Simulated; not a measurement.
**Two runs on Sn$_{3}$O$_{4}$**

System: Sn$_{3}$O$_{4}$ (P2/c, 14 atoms in the cell).
Method of the first run: DFT PBEsol, scalar-relativistic, plane waves, PAW, no spin polarisation.

The structure derives from a Materials Project entry. Text and figures count atoms from 1; the logs count them from 0 in places.

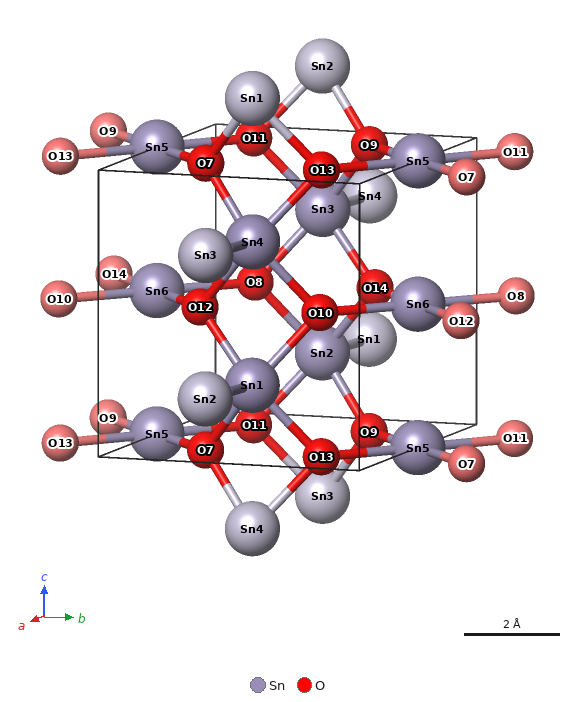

**Figure 1.** The input geometry (ball-and-stick view of the cell of the calculation, seen slightly off an axis; neighbours outside the cell are drawn fainter; atoms are numbered from 1 in the order of the input). An atom can appear more than once, as a periodic image.

**The input, the first run**
```yaml
crystal:
  lattice:
    - [7.1913031934, 0.0, 0.0]
    - [0.0, 5.853911, 0.0]
    - [-0.0125185956, 0.0, 6.1035832659]
  atoms:
    - { symbol: Sn, position: [0.799496, 0.499326, 0.241482] }
    - { symbol: Sn, position: [0.200504, 0.499326, 0.258518] }
    - { symbol: Sn, position: [0.200504, 0.500674, 0.758518] }
    - { symbol: Sn, position: [0.799496, 0.500674, 0.741482] }
    - { symbol: Sn, position: [0.5, 0.0, 0.0] }
    - { symbol: Sn, position: [0.5, 0.0, 0.5] }
    - { symbol: O, position: [0.711148, 0.281283, 0.991283] }
    - { symbol: O, position: [0.288852, 0.281283, 0.508717] }
    - { symbol: O, position: [0.288852, 0.718717, 0.008717] }
    - { symbol: O, position: [0.711148, 0.718717, 0.491283] }
    - { symbol: O, position: [0.271105, 0.267415, 0.007864] }
    - { symbol: O, position: [0.728895, 0.267415, 0.492136] }
    - { symbol: O, position: [0.728895, 0.732585, 0.992136] }
    - { symbol: O, position: [0.271105, 0.732585, 0.507864] }
basis:
  ecutwfc: 420
kpoints:
  mp_grid: { grid: [6, 6, 6] }
hamiltonian:
  xc: pbesol
scf:
  occupations: { method: gaussian, width: 0.1 }
output:
  forces: true
  stress: true
  eigenvalues: true
  populations: true
```

Command:
```bash
dft run input.yaml --threads 4 --pin off --max-ram 10240MiB --backend cpu --events-out ev --progress --plain --runs-dir out
```

Hardware: 4 threads of Intel Xeon (Granite Rapids), 32 GiB of memory available, shared host.

**Output, shortened to warnings, some set-up lines, iterations and results (the first run)**
```
Basis set: ecut = 420 eV, 5011 PW (Γ), exchange–correlation on 100×80×90 points (8 copies of the dense FFT grid, shifted against one another)
Symmetry: 4 space group operations
k-points: 80 of 216
Initial density: superposition of atomic densities (neutral atoms: chi_scale 0, normalization atom), corrected by the library's trained network
[...]
SCF iter   1: F=—  HF=-40182.006786 eV  |F-HF|=—  |Δ(HF+E_count)|=         —  Δρ=1.29e-2  dr2=3.91e-1  ethr=1.77e-3  ⟨swp⟩=6.4  Hψ=25643  notcnv=0  defer=29
SCF iter   2: F=—  HF=-40181.925015 eV  |F-HF|=—  |Δ(HF+E_count)|=   8.18e-2  Δρ=4.27e-3  dr2=3.81e-2  ethr=2.96e-4  ⟨swp⟩=2.0  Hψ=10079  notcnv=0  defer=599
SCF iter   3: F=—  HF=-40181.916965 eV  |F-HF|=—  |Δ(HF+E_count)|=   8.05e-3  Δρ=1.29e-3  dr2=5.53e-3  ethr=2.89e-5  ⟨swp⟩=2.0  Hψ=8086  notcnv=0  defer=599
SCF iter   4: F=—  HF=-40181.916942 eV  |F-HF|=—  |Δ(HF+E_count)|=   2.30e-5  Δρ=8.66e-4  dr2=1.99e-3  ethr=4.19e-6  ⟨swp⟩=2.3  Hψ=9416  notcnv=0  defer=599
SCF iter   5: F=—  HF=-40181.916717 eV  |F-HF|=—  |Δ(HF+E_count)|=   2.24e-4  Δρ=2.99e-4  dr2=2.97e-4  ethr=1.51e-6  ⟨swp⟩=2.0  Hψ=7829  notcnv=0  defer=599
SCF iter   6: F=—  HF=-40181.916742 eV  |F-HF|=—  |Δ(HF+E_count)|=   2.49e-5  Δρ=8.16e-5  dr2=3.29e-5  ethr=2.25e-7  ⟨swp⟩=2.0  Hψ=7958  notcnv=0  defer=599
SCF iter   7: F=—  HF=-40181.916740 eV  |F-HF|=—  |Δ(HF+E_count)|=   2.14e-6  Δρ=2.90e-5  dr2=4.14e-6  ethr=2.49e-8  ⟨swp⟩=2.4  Hψ=9676  notcnv=0  defer=599
SCF iter   8: F=—  HF=-40181.916744 eV  |F-HF|=—  |Δ(HF+E_count)|=   4.28e-6  Δρ=1.03e-5  dr2=4.28e-7  ethr=3.14e-9  ⟨swp⟩=2.0  Hψ=10870  notcnv=0  defer=599
SCF iter   9: F=-40181.916745 eV  HF=-40181.916745 eV  |F-HF|=1.16e-7  |Δ(HF+E_count)|=   8.98e-7  Δρ=2.75e-6  dr2=3.49e-8  ethr=7.58e-11  ⟨swp⟩=12.0  Hψ=30233  notcnv=0
SCF 1 converged in 9 iterations: F = -40181.916745 eV  dr2 = 3.49e-8
SCF converged after 9 iterations
Free energy (F): -40181.916745 eV
Harris-Foulkes:  -40181.916745 eV  (|F-HF|=1.16e-7)
Internal energy: -40181.915244 eV  (E = F + TS)
E sigma→0 (E₀):  -40181.915995 eV
Entropy (-TS):   -0.001501 eV (-0.107 meV/atom)
Fermi energy:    6.860835 eV
--- Per-component energies (eV) ---
  E_band       = -865.145495
  E_kinetic    = 2512.584934
  E_local      = -10858.284456  (includes V_loc(G=0)·N_el)
  E_nonlocal   = 212.277520
  E_hartree    = 5521.156223
  E_xc         = -2844.311238
  E_vxc        = -1313.639545  (∫ρ·V_xc dr)
  E_paw        = -25639.036630  (= ΣΔE_a)
  E_vpaw       = -2460.406860  (= ΣTr[D̂ρ^β])
  E_aug_tail   = 0.019079  (compensation charges beyond the density's cutoff)
  E_ewald      = -9088.312019
  E_core_change = 1.991342  (= ΣΔE_core)
  E_smearing   = -0.001501  (= −TS)
  E_closure    = -0.000000  (closes the sum)
  Σ components = -40181.916745   (vs F -40181.916745, Δ=0.00e0)
--- Forces (eV/Å), atoms counted from 1 ---
  atom   1  Sn    -0.26796997     0.01676619     0.03752115
  atom   2  Sn     0.26796997     0.01676619    -0.03752115
  atom   3  Sn     0.26796997    -0.01676619    -0.03752115
  atom   4  Sn    -0.26796997    -0.01676619     0.03752115
  atom   5  Sn    -0.00000000     0.00000000     0.00000000
  atom   6  Sn    -0.00000000     0.00000000     0.00000000
  atom   7  O      0.05520669     0.12218870     0.05866591
  atom   8  O     -0.05520669     0.12218870    -0.05866591
  atom   9  O     -0.05520669    -0.12218870    -0.05866591
  atom  10  O      0.05520669    -0.12218870     0.05866591
  atom  11  O      0.05091496     0.19034303    -0.04409210
  atom  12  O     -0.05091496     0.19034303     0.04409210
  atom  13  O     -0.05091496    -0.19034303     0.04409210
  atom  14  O      0.05091496    -0.19034303    -0.04409210
  max |Σ_I F_I| component: 8.33e-17 eV/Å
--- Stress (GPa, compression-positive) ---
       -2.900839       0.000000       0.074176
        0.000000      -4.243992       0.000000
        0.074176       0.000000      -4.699166
  P = ⅓ Tr σ = -3.9480 GPa (-39.480 kbar)
--- Löwdin populations: 14 sites ---
  site symbol       q [e]
     0     Sn     12.7759
     1     Sn     12.7759
     2     Sn     12.7759
     3     Sn     12.7759
     4     Sn     13.0733
     5     Sn     13.0733
     6      O      6.7593
     7      O      6.7593
     8      O      6.7593
     9      O      6.7593
    10      O      6.7598
    11      O      6.7598
    12      O      6.7598
    13      O      6.7598
  spilling = 0.005104 (of n_electrons = 132.000000)
```

The input of the second run differs as follows (lines with − go, lines with + come):
```diff
-  mp_grid: { grid: [6, 6, 6] }
+  mp_grid: { grid: [4, 4, 4] }
-  populations: true
```

How does the second run compare with the first run?

The free energy of the second run is 0.42 meV per atom higher, which measures how much it depends on this numerical setting. The number of SCF iterations is the same. The irreducible k-points go from 80 to 30. On the same kind of shared host the second run took about 0.34 times as long.

**Output, shortened to warnings, some set-up lines, iterations and results (the second run)**
```
Basis set: ecut = 420 eV, 5011 PW (Γ), exchange–correlation on 100×80×90 points (8 copies of the dense FFT grid, shifted against one another)
Symmetry: 4 space group operations
k-points: 30 of 64
Initial density: superposition of atomic densities (neutral atoms: chi_scale 0, normalization atom), corrected by the library's trained network
[...]
SCF iter   1: F=—  HF=-40182.005907 eV  |F-HF|=—  |Δ(HF+E_count)|=         —  Δρ=1.32e-2  dr2=4.11e-1  ethr=1.77e-3  ⟨swp⟩=6.5  Hψ=9688  notcnv=0  defer=7
SCF iter   2: F=—  HF=-40181.920012 eV  |F-HF|=—  |Δ(HF+E_count)|=   8.59e-2  Δρ=4.45e-3  dr2=4.14e-2  ethr=3.11e-4  ⟨swp⟩=2.0  Hψ=3780  notcnv=0  defer=227
SCF iter   3: F=—  HF=-40181.910662 eV  |F-HF|=—  |Δ(HF+E_count)|=   9.35e-3  Δρ=1.14e-3  dr2=3.93e-3  ethr=3.14e-5  ⟨swp⟩=2.0  Hψ=3051  notcnv=0  defer=227
SCF iter   4: F=—  HF=-40181.911061 eV  |F-HF|=—  |Δ(HF+E_count)|=   3.99e-4  Δρ=8.85e-4  dr2=2.34e-3  ethr=2.98e-6  ⟨swp⟩=2.0  Hψ=4075  notcnv=0  defer=227
SCF iter   5: F=—  HF=-40181.910844 eV  |F-HF|=—  |Δ(HF+E_count)|=   2.17e-4  Δρ=4.15e-4  dr2=3.97e-4  ethr=1.77e-6  ⟨swp⟩=2.0  Hψ=2962  notcnv=0  defer=227
SCF iter   6: F=—  HF=-40181.910839 eV  |F-HF|=—  |Δ(HF+E_count)|=   5.71e-6  Δρ=1.49e-4  dr2=3.80e-5  ethr=3.01e-7  ⟨swp⟩=2.0  Hψ=2947  notcnv=0  defer=227
SCF iter   7: F=—  HF=-40181.910844 eV  |F-HF|=—  |Δ(HF+E_count)|=   4.84e-6  Δρ=4.23e-5  dr2=2.99e-6  ethr=2.88e-8  ⟨swp⟩=2.1  Hψ=3241  notcnv=0  defer=228
SCF iter   8: F=—  HF=-40181.910848 eV  |F-HF|=—  |Δ(HF+E_count)|=   4.17e-6  Δρ=1.15e-5  dr2=3.38e-7  ethr=2.27e-9  ⟨swp⟩=2.1  Hψ=3141  notcnv=0  defer=228
SCF iter   9: F=-40181.910848 eV  HF=-40181.910848 eV  |F-HF|=1.83e-8  |Δ(HF+E_count)|=   4.38e-8  Δρ=3.38e-6  dr2=2.69e-8  ethr=7.58e-11  ⟨swp⟩=12.1  Hψ=11731  notcnv=0
SCF 1 converged in 9 iterations: F = -40181.910848 eV  dr2 = 2.69e-8
SCF converged after 9 iterations
Free energy (F): -40181.910848 eV
Harris-Foulkes:  -40181.910848 eV  (|F-HF|=1.83e-8)
Internal energy: -40181.906376 eV  (E = F + TS)
E sigma→0 (E₀):  -40181.908612 eV
Entropy (-TS):   -0.004472 eV (-0.319 meV/atom)
Fermi energy:    6.829077 eV
--- Per-component energies (eV) ---
  E_band       = -865.117796
  E_kinetic    = 2512.588921
  E_local      = -10858.281152  (includes V_loc(G=0)·N_el)
  E_nonlocal   = 212.242719
  E_hartree    = 5521.108782
  E_xc         = -2844.386450
  E_vxc        = -1313.723828  (∫ρ·V_xc dr)
  E_paw        = -25638.877594  (= ΣΔE_a)
  E_vpaw       = -2460.174212  (= ΣTr[D̂ρ^β])
  E_aug_tail   = 0.019075  (compensation charges beyond the density's cutoff)
  E_ewald      = -9088.312019
  E_core_change = 1.991342  (= ΣΔE_core)
  E_smearing   = -0.004472  (= −TS)
  E_closure    = -0.000000  (closes the sum)
  Σ components = -40181.910848   (vs F -40181.910848, Δ=0.00e0)
--- Forces (eV/Å), atoms counted from 1 ---
  atom   1  Sn    -0.26582721     0.01684774     0.03738406
  atom   2  Sn     0.26582721     0.01684774    -0.03738406
  atom   3  Sn     0.26582721    -0.01684774    -0.03738406
  atom   4  Sn    -0.26582721    -0.01684774     0.03738406
  atom   5  Sn     0.00000000     0.00000000     0.00000000
  atom   6  Sn     0.00000000     0.00000000     0.00000000
  atom   7  O      0.07060978     0.13268439     0.05816643
  atom   8  O     -0.07060978     0.13268439    -0.05816643
  atom   9  O     -0.07060978    -0.13268439    -0.05816643
  atom  10  O      0.07060978    -0.13268439     0.05816643
  atom  11  O      0.03685178     0.20110190    -0.04365869
  atom  12  O     -0.03685178     0.20110190     0.04365869
  atom  13  O     -0.03685178    -0.20110190     0.04365869
  atom  14  O      0.03685178    -0.20110190    -0.04365869
  max |Σ_I F_I| component: 6.94e-18 eV/Å
--- Stress (GPa, compression-positive) ---
       -2.870116       0.000000       0.066974
        0.000000      -4.164896       0.000000
        0.066974       0.000000      -4.665989
  P = ⅓ Tr σ = -3.9003 GPa (-39.003 kbar)
```

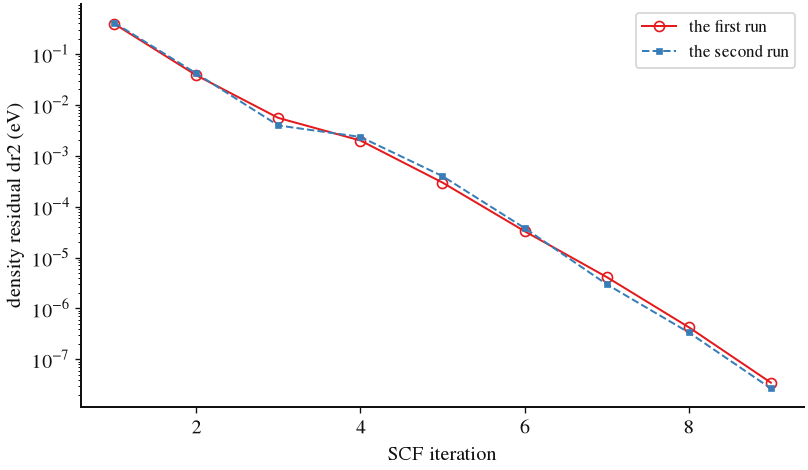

**Figure 2.** Convergence of the two runs: density residual dr2 against the SCF iteration. The first run takes 9 iterations in all, and the second run takes 9.

**The two runs side by side**

| quantity | the first run | the second run |
| --- | --- | --- |
| outcome | converged | converged |
| free energy per atom (eV) | −2870.1369 | −2870.1365 |
| gap on the mesh (eV) | 0.00 | 0.00 |
| pressure (GPa) | −3.95 | −3.90 |
| largest force (eV/Å) | 0.271 | 0.269 |
| SCF iterations | 9 | 9 |
| irreducible k-points | 80 | 30 |
| plane waves at Γ | 5011 | 5011 |
| wall time (shared host) | 18 s | 6 s |
